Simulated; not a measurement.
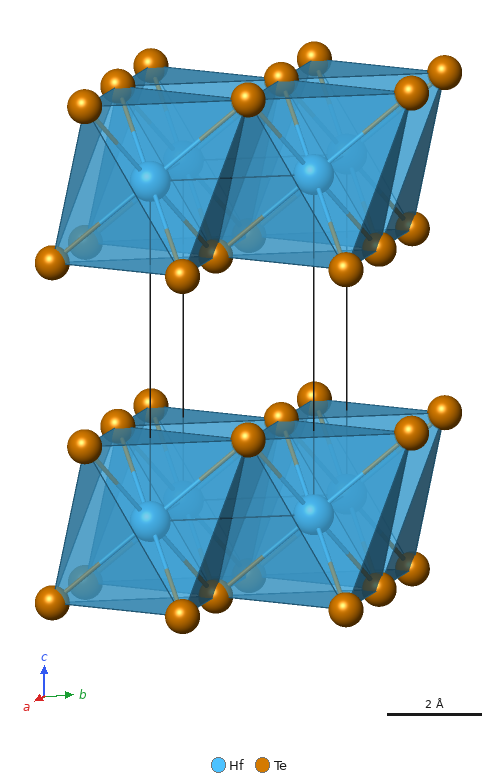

Fig. 1: The structure as given in the input (polyhedral view of the cell of the calculation, seen slightly off an axis; polyhedra are completed across the faces of the cell).

# Run report: HfTe2, single-point calculation

- system: HfTe2 (P-3m1, 3 atoms in the cell)
- method: DFT PBE, scalar-relativistic, plane waves, PAW, PAW set soft_1, no spin polarisation

The structure derives from a Materials Project entry. Figures and captions count atoms from 1; the log counts them from 0 in places.

**Input**
```yaml
crystal:
  lattice:
    - [3.6966940934, 0.0, 0.0]
    - [-1.8483470467, 3.2014309948, 0.0]
    - [0.0, 0.0, 7.3286960401]
  atoms:
    - { symbol: Hf, position: [0.0, 0.0, 0.0] }
    - { symbol: Te, position: [0.3333333333, 0.6666666667, 0.2462400774] }
    - { symbol: Te, position: [0.6666666667, 0.3333333333, 0.7537599226] }
basis:
  ecutwfc: 420
kpoints:
  mp_grid: { grid: [12, 12, 6] }
hamiltonian:
  xc: pbe
  pseudopotentials: { kind: paw, paw: { folder: soft_1 } }
scf:
  occupations: { method: gaussian, width: 0.15 }
output:
  forces: true
  stress: true
  eigenvalues: true
  write_density: true
  write_potential: true
  elf: true
  volumetric_format: npy
```

Machine: 1 thread of Arm Neoverse N1, 98 GiB of memory available, shared host.

Launch command:
```bash
dft run input.yaml --threads 1 --pin off --max-ram 2048MiB --backend cpu --events-out ev --progress --plain --runs-dir out
```

**Output**
```
Engine: dft, aarch64-unknown-linux-gnu
Pseudopotentials: kind: paw
Pseudopotential: Hf, paw, valence charge 26, recommended cutoff 420 eV (normal), [file]
Pseudopotential: Te, paw, valence charge 16, recommended cutoff 420 eV (normal), [file]
Functional definition: PBE
  parameter kappa = 0.804
  parameter beta = 0.06672455060314922
  exchange = pbe_x(kappa = kappa, mu = beta*pi^2/3)
  correlation = pbe_c(beta = beta)
Crystal: 3 atoms, lattice volume = 86.733 Å³
Basis set: ecut = 420 eV, 1729 PW (Γ), exchange–correlation on 50×50×100 points (8 copies of the dense FFT grid, shifted against one another)
Bands: 35, of which v1, the nominal top of the filled ones, is band 29 counted from 1 (28 counted from 0)
Symmetry: 12 space group operations
Space group: P-3m1 (ITA 164), of the structure as read, at distance tolerance 4.4e-5 Å
k-points: 100 of 864
Non-local potential: Hf, projectors of the file, l = 0: 3, l = 1: 2, l = 2: 2, l = 3: 3
Non-local potential: Te, projectors of the file, l = 0: 2, l = 1: 2, l = 2: 2, l = 3: 1
PAW form: soft (Blöchl's): semilocal exchange-correlation on the pseudo side does not see the compensation charge
PAW one-centre angular grid: Hf, 590 points (default); XC on 64 Gauss nodes
PAW one-centre angular grid: Te, 590 points (default); XC on 64 Gauss nodes
Initial density: superposition of atomic densities (chi_scale 0.1, normalization cell, long waves kept (reshape's long-wave potential 0.18 eV rms))
Initial wavefunctions: pseudopotential atomic-orbital guess
Functional: x = pbe(κ = 0.804, μ = 0.2195149727645171), c = pbe(β = 0.06672455060314922)
SCF iter   1: F=—  HF=-29690.890637 eV  |F-HF|=—  |Δ(HF+E_count)|=         —  Δρ=1.07e-1  dr2=5.08e1  ethr=3.10e-3  ⟨swp⟩=6.2  Hψ=13736  notcnv=0
preconditioner: auto → LDOS  [metal: Δε(μ)=0.009 eV  Ē_g=13.313 eV  σ=0.150 eV  W_gap=0.04  n_scr=22 (ndim 8)  ℏωp=21.8 eV  f_vac=0.077  D(μ)=2.26/eV (n_scr^D=22)  β→1.0]
SCF iter   2: F=—  HF=-29685.152400 eV  |F-HF|=—  |Δ(HF+E_count)|=    5.74e0  Δρ=4.94e-2  dr2=4.13e0  ethr=3.10e-3  ⟨swp⟩=4.5  Hψ=8981  notcnv=0  defer=103
SCF iter   3: F=—  HF=-29684.560183 eV  |F-HF|=—  |Δ(HF+E_count)|=   5.92e-1  Δρ=1.17e-2  dr2=2.59e-1  ethr=3.10e-3  ⟨swp⟩=3.1  Hψ=8018  notcnv=0  defer=110
SCF iter   4: F=—  HF=-29684.475469 eV  |F-HF|=—  |Δ(HF+E_count)|=   8.47e-2  Δρ=6.72e-3  dr2=6.01e-2  ethr=4.47e-4  ⟨swp⟩=2.0  Hψ=7066  notcnv=0  defer=114
SCF iter   5: F=—  HF=-29684.453985 eV  |F-HF|=—  |Δ(HF+E_count)|=   2.15e-2  Δρ=2.23e-3  dr2=6.91e-3  ethr=1.04e-4  ⟨swp⟩=2.0  Hψ=6285  notcnv=0  defer=114
SCF iter   6: F=—  HF=-29684.453172 eV  |F-HF|=—  |Δ(HF+E_count)|=   8.14e-4  Δρ=4.56e-4  dr2=2.22e-4  ethr=1.19e-5  ⟨swp⟩=2.0  Hψ=4867  notcnv=0  defer=114
SCF iter   7: F=—  HF=-29684.453178 eV  |F-HF|=—  |Δ(HF+E_count)|=   5.97e-6  Δρ=1.17e-4  dr2=9.65e-6  ethr=3.83e-7  ⟨swp⟩=2.1  Hψ=4386  notcnv=0  defer=114
SCF iter   8: F=—  HF=-29684.453185 eV  |F-HF|=—  |Δ(HF+E_count)|=   6.78e-6  Δρ=3.35e-5  dr2=7.70e-7  ethr=1.66e-8  ⟨swp⟩=2.2  Hψ=6248  notcnv=0  defer=114
SCF iter   9: F=-29684.453185 eV  HF=-29684.453185 eV  |F-HF|=3.26e-8  |Δ(HF+E_count)|=   1.56e-7  Δρ=8.00e-6  dr2=8.13e-8  ethr=1.72e-10  ⟨swp⟩=17.7  Hψ=30582  notcnv=0
SCF 1 converged in 9 iterations: F = -29684.453185 eV  dr2 = 8.13e-8
  greatest PAW one-centre occupation: 0.998 electrons in one spin orbital (limit 2), on the Hf atom at site 0 (counted from 0), in its partial waves of l = 0
```

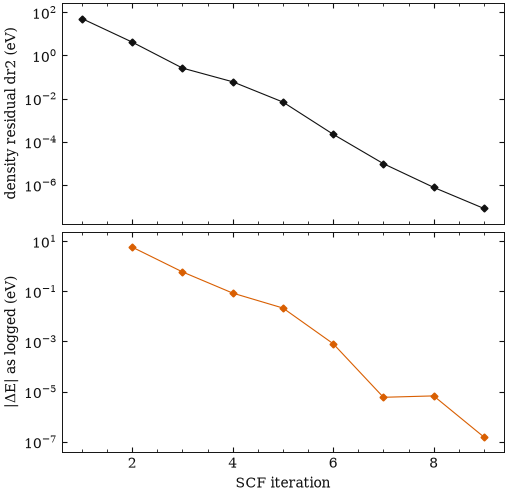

Fig. 2: Convergence of the self-consistent field: density residual dr2 and size of the energy change against the SCF iteration. The residual falls at every step.

```
SCF converged after 9 iterations
Free energy (F): -29684.453185 eV
Harris-Foulkes:  -29684.453185 eV  (|F-HF|=3.26e-8)
Internal energy: -29684.442340 eV  (E = F + TS)
E sigma→0 (E₀):  -29684.447763 eV
Entropy (-TS):   -0.010845 eV (-3.615 meV/atom)
Fermi energy:    11.388798 eV
--- Per-component energies (eV) ---
  E_band       = -627.810368
  E_kinetic    = 757.604371
  E_local      = -12805.892968  (includes V_loc(G=0)·N_el)
  E_nonlocal   = 193.755399
  E_hartree    = 6271.987661
  E_xc         = -512.801433
  E_vxc        = -460.646906  (∫ρ·V_xc dr)
  E_paw        = -17043.052722  (= ΣΔE_a)
  E_vpaw       = -856.629017  (= ΣTr[D̂ρ^β])
  E_aug_tail   = 0.000280  (compensation charges beyond the density's cutoff)
  E_ewald      = -6546.042929
  E_smearing   = -0.010845  (= −TS)
  E_closure    = -0.000000  (closes the sum)
  Σ components = -29684.453185   (vs F -29684.453185, Δ=0.00e0)
--- Forces (eV/Å), atoms counted from 1 ---
  atom   1  Hf    -0.00000000     0.00000000     0.00000000
  atom   2  Te    -0.00000000     0.00000000     1.02953926
  atom   3  Te    -0.00000000    -0.00000000    -1.02953926
  max |Σ_I F_I| component: 1.85e-17 eV/Å
--- Stress (GPa, compression-positive) ---
        9.852924       0.000000      -0.000000
       -0.000000       9.852924       0.000000
       -0.000000       0.000000       6.765462
  P = ⅓ Tr σ = 8.8238 GPa (88.238 kbar)
--- Band table (eV; the first three rows and the last of 100) ---
  k-point 0: bands = ["-50.9231", "-25.0920", "-25.0920", "-25.0877", "-25.0877", "-25.0623", "-25.0623", "-25.0618", "-25.0618", "-25.0510", "-25.0493", "-19.6080", "-19.5419", "-19.5419", "-1.2767", "-0.9096", "-0.8660", "-0.8538", "-0.8490", "-0.8490", "-0.8408", "-0.8408", "0.0572", "5.8603", "9.6896", "9.6896", "10.5531", "11.7876", "12.4842", "12.4842", "12.6392", "12.6392", "16.0261", "16.0261", "16.4862"]
  k-point 1: bands = ["-50.9231", "-25.0920", "-25.0920", "-25.0877", "-25.0877", "-25.0623", "-25.0623", "-25.0618", "-25.0618", "-25.0509", "-25.0494", "-19.6080", "-19.5419", "-19.5419", "-1.2450", "-0.9107", "-0.8661", "-0.8538", "-0.8490", "-0.8490", "-0.8408", "-0.8408", "-0.0015", "6.0290", "9.6946", "9.6946", "9.9898", "12.1710", "12.4602", "12.4602", "12.6375", "12.6375", "16.0813", "16.0813", "16.5769"]
  k-point 2: bands = ["-50.9231", "-25.0922", "-25.0922", "-25.0876", "-25.0876", "-25.0622", "-25.0622", "-25.0618", "-25.0618", "-25.0507", "-25.0497", "-19.6080", "-19.5419", "-19.5419", "-1.1716", "-0.9144", "-0.8665", "-0.8538", "-0.8490", "-0.8490", "-0.8408", "-0.8408", "-0.1251", "6.4437", "9.1314", "9.7050", "9.7050", "12.4131", "12.4131", "12.5800", "12.6339", "12.6339", "16.1945", "16.1945", "16.6771"]
  k-point 99: bands = ["-50.9177", "-25.0922", "-25.0846", "-25.0846", "-25.0823", "-25.0643", "-25.0643", "-25.0622", "-25.0619", "-25.0435", "-25.0435", "-19.6508", "-19.6508", "-19.5531", "-0.8751", "-0.8651", "-0.8651", "-0.8650", "-0.8469", "-0.8469", "-0.8408", "0.9121", "0.9121", "6.9454", "7.2683", "7.2683", "8.3501", "9.1047", "9.1047", "13.2673", "13.2673", "13.6439", "16.3397", "16.3397", "17.3823"]
```

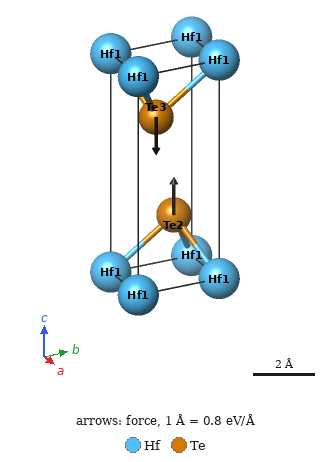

Fig. 3: Forces on the atoms as black arrows (ball-and-stick view of the cell of the calculation, seen slightly off an axis; atoms are numbered from 1 in the order of the input). The largest act on Te2, Te3 (1.03 eV/Å). The geometry is not a stationary point of this energy.

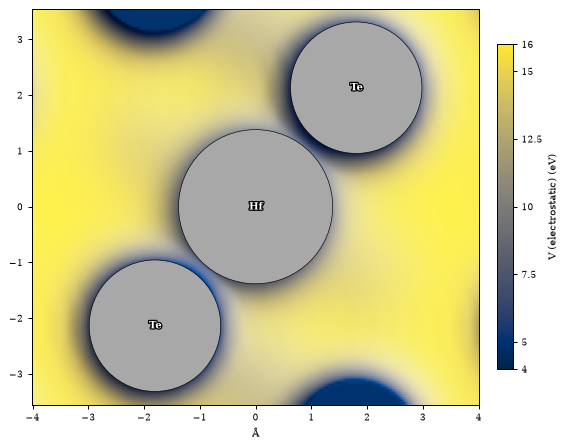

Fig. 4: Electrostatic potential energy of an electron on the (110) plane of the conventional cell. Grey discs, where drawn, cover atomic cores. The section cuts through Hf and Te sites. Outside the cores the potential energy rises away from the atoms and is highest about 2.8 Å from the nearest atoms; outside the discs it spans about 11 eV, and its zero is arbitrary. Core electrons are frozen (PAW), so the fields are smoothed inside the atomic spheres.

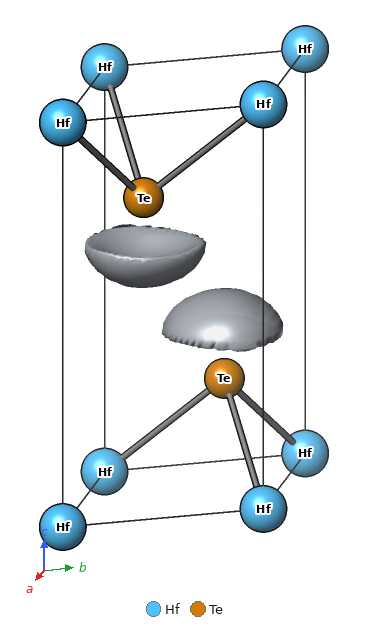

Fig. 5: Isosurface of the ELF at 0.7 (grey), seen slightly off an axis. Core shells and regions of very low density are left out. Sticks mark near contacts. The outline is the cell set on symmetry axes. Along the contacts the grid gives the following. Hf–Te (2.79 Å): the ELF is about 0.50 at the midpoint; no shared pair; the contact is polar.

**Key numbers**

| quantity | value |
| --- | --- |
| outcome | converged |
| space group (tolerance 0.01 Å) | P-3m1 (164) |
| electrons treated | 58 |
| free energy | −29684.4532 eV |
| Fermi energy | 11.389 eV |
| gap on the k-point mesh | none (metallic) |
| pressure | 8.82 GPa |
| largest force (length of the vector) | 1.030 eV/Å |
| wall time | 45 s |
| peak memory | 0.48 GiB |

**Notes**

Spin–orbit coupling is left out, which matters for Hf. The cell is under a pressure of 8.8 GPa at this level, so it is not at its equilibrium volume.
